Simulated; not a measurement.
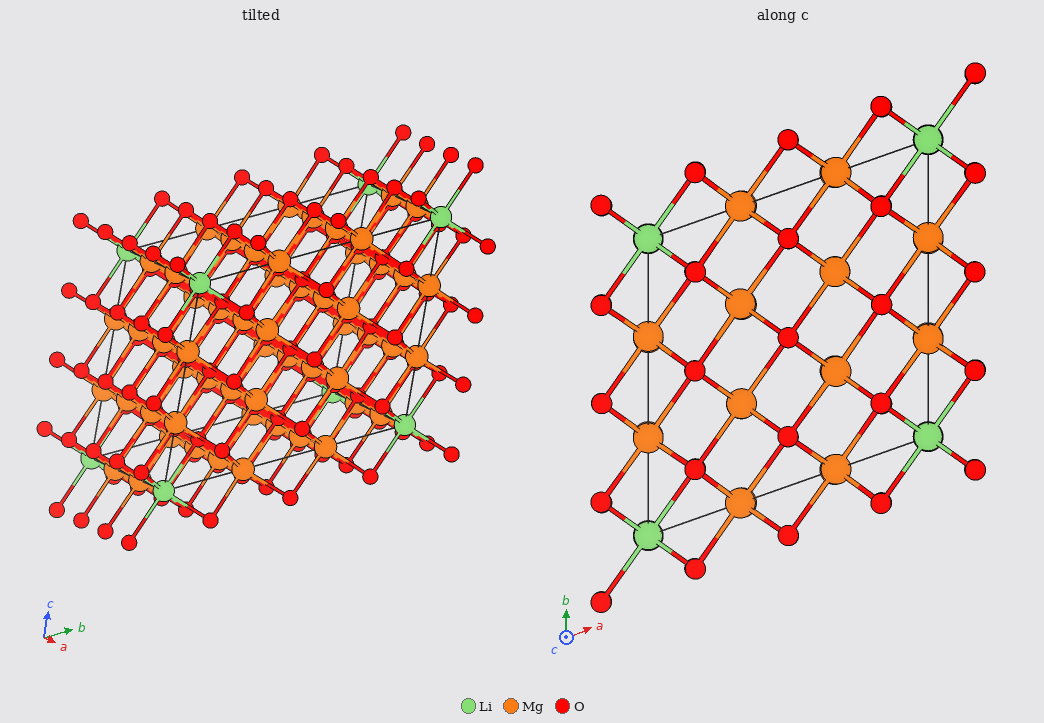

Ball-and-stick representation of a periodic structure, projected slightly off an axis and along the c axis. The parallelepiped is the simulation cell. Some atoms of the next cells are drawn as well.

Connected in the drawing: Li–O up to 2.52 Å, Mg–O up to 2.54 Å (cut-off distances).

The composition is LiMg26O27.

How many neighbours does Mg have, and of what kind?

Answer. Six O in an octahedral arrangement.

What lies around Li?

Answer. Six O in an octahedral arrangement.

Describe the bonded network.

Answer. The bonds build a three-dimensional framework.

Provenance: a structure as deposited in the Crystallography Open Database, repeated into a supercell with a point defect put in. The atoms were relaxed in a fixed cell with DFT, PBE, plane-wave PAW, scalar-relativistic, frozen cores.

At this level of theory the cell isn't at rest (compressed, at 29 GPa), so its distances can differ from those at equilibrium, the more so the softer the solid.

Run time: the run behind this (54 atoms in its input) took 24 s of wall time on 4 threads of Intel Xeon Platinum 8488C (Sapphire Rapids), with a peak memory of 2.7 GiB. The host was shared, and the program was a development build.
